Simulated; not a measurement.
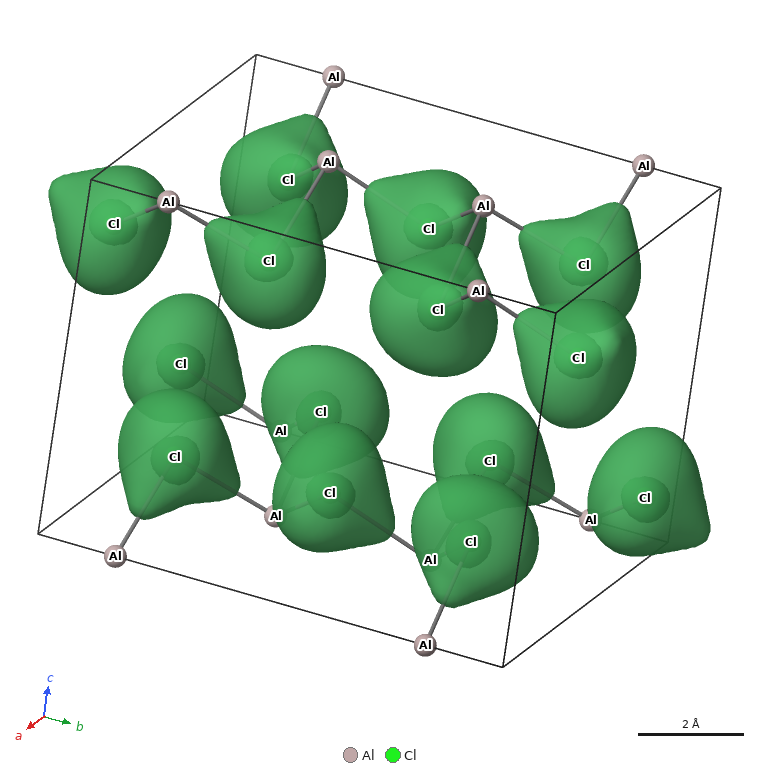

*AlCl3. Isosurface of the electron localisation function at 0.75 (green), seen at an oblique angle. Core shells and regions of very low density are left out. Sticks mark near contacts.*

Space group C2/m; a structure from a database of computed crystals, not necessarily the ambient phase; started from the database_12 prototype, which need not be the ambient phase.

All numbers below come from DFT PBE, scalar-relativistic, plane waves, PAW.

In a PAW calculation such maps are meaningful between the atoms, not at the nuclei.

**What do the ELF domains correspond to?**

The surface consists of twelve regions on Cl in which the atom's valence shell and bonds are merged, counted in one cell of 16 atoms. Regions shared between cells count once. Along the contacts the grid gives the following. Al–Cl (2.35 Å): the ELF peaks at about 0.90 in the valence shell of Cl, 0.9 Å from its nucleus, and is about 0.85 at the midpoint.

A run of the PBE cell relaxation behind this (8 atoms in its input) needed 41 s of wall time on one thread of Intel Xeon Platinum 8175M (Skylake/Cascade Lake), with a peak memory of 0.63 GiB. The host was shared with other jobs. The program was a development build.
